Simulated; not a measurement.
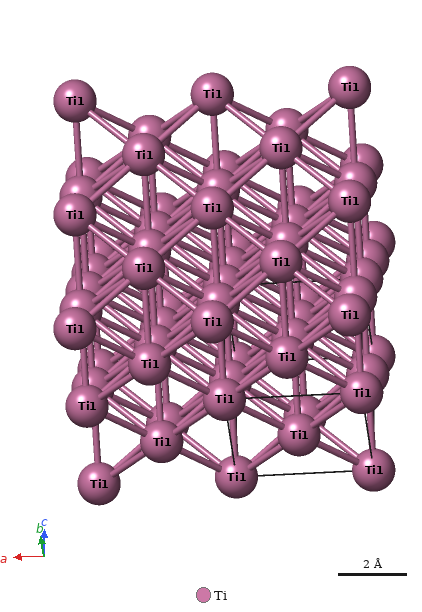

Reference structure: crystalline Ti (set up in Fm-3m). Style: ball-and-stick. Shown: the conventional cell (4 times the calculation's cell), repeated 2 × 2 × 2 with one cell outlined, from a free direction. Lengths and directions refer to the drawn axes.

Method: DFT PBEsol, scalar-relativistic, plane waves, PAW. Settings: plane-wave cutoff 420 eV; occupations gaussian; smearing width 0.1 eV; no spin polarisation. The k-mesh is chosen for each cell (18×18×18, 16×16×16).

The variant: Every titanium atom is replaced by hafnium, which gives Hf. Cell and atoms are relaxed again (to zero pressure within 0.1 GPa, forces under 0.01 eV/Å).

> Predict the response.

The volume per atom goes from 16.68 to 21.56 Å³. Both are metals. Cell: a = b = c 4.056 → 4.418 Å (+8.9 %). Volume +29.3 %. The space group stays Fm-3m (No. 225).

Drawn alike, the variant:

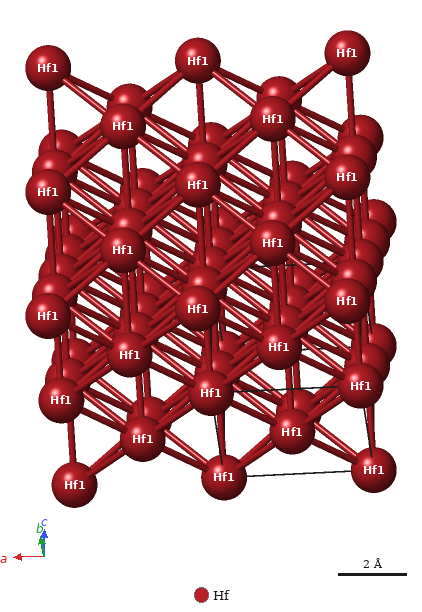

Of two of the runs behind this (PBEsol cell relaxation), the shorter took 12 s of wall time and the longer 25 s, on one thread of Intel Xeon Platinum 8488C (Sapphire Rapids) or Intel Xeon at 2.5 GHz (Skylake/Cascade Lake). The hosts were shared, and the program was a development build.
